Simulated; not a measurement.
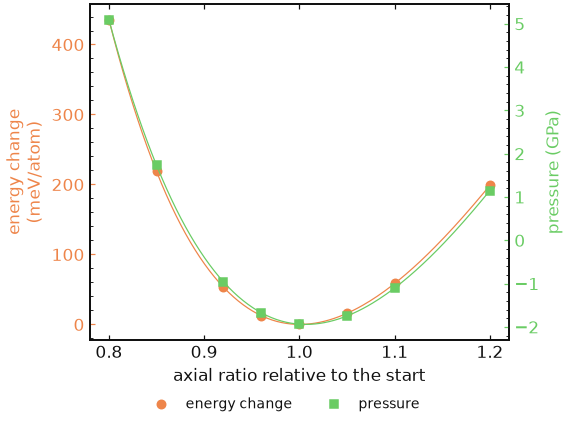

The picture above shows the energy change and pressure against relative axial ratio for InGaP₂, space group R3m (No. 160).

Starting cell:
```xyz
4
Lattice="2.0274 1.1705 6.6343 -2.0274 1.1705 6.6343 0.0000 -2.3410 6.6343" Properties=species:S:1:pos:R:3 pbc="T T T"
In    0.0000    0.0000    9.9564
Ga    0.0000    0.0000    0.0044
P     0.0000    0.0000    2.3799
P     0.0000    0.0000   12.5381
```

Calculation: deformation of a crystal at fixed volume, lengths along the axis scaled against those across it, fractional coordinates fixed, by plane-wave density functional theory with PAW datasets, free energies less that of the undisturbed cell, pressure positive in compression; scalar-relativistic. Level: r2SCAN, no spin polarisation.

```json
{"setting": "wave cutoff", "value": "500 eV"}
{"setting": "k mesh", "value": "12×12×12"}
{"setting": "occupations", "value": "Gaussian"}
{"setting": "smearing width", "value": "0.05 eV"}
{"setting": "k shift", "value": "(0, 0, 0) (mesh steps)"}
{"setting": "start", "value": "as given"}
{"setting": "path", "value": "axial"}
{"setting": "axis direction", "value": "(0, 0, 1) (Cartesian unit vector)"}
```

> Where does the curve of the energy change have its lowest point?

The lowest computed point is at relative axial ratio 1.00 (0 meV/atom).

> Read off the course of the pressure.

It goes from 5.095 GPa at relative axial ratio 0.80 to 1.149 GPa at 1.20, not monotonically, with a low of −1.937 GPa at 1.00, and changes sign near 0.90 and 1.15.

Limits of the calculation: gap closes along the scan on a mesh chosen for the insulator; reference crystal is not relaxed; the atomic fractions, and in a volume scan the shape, are frozen while scaling, which makes layered, chain and framework solids too stiff.

Run times: 8 of the runs behind this (r2SCAN single point; inputs of 4 atoms) took 87 s to 2.3 min of wall time each (median 1.7 min), on one thread of Arm Neoverse V1. Launch command: `dft run input.yaml --threads 1 --pin off --max-ram 2560MiB --backend cpu --events-out ev --progress --plain --runs-dir out`. The hosts were shared, and the program was a development build.
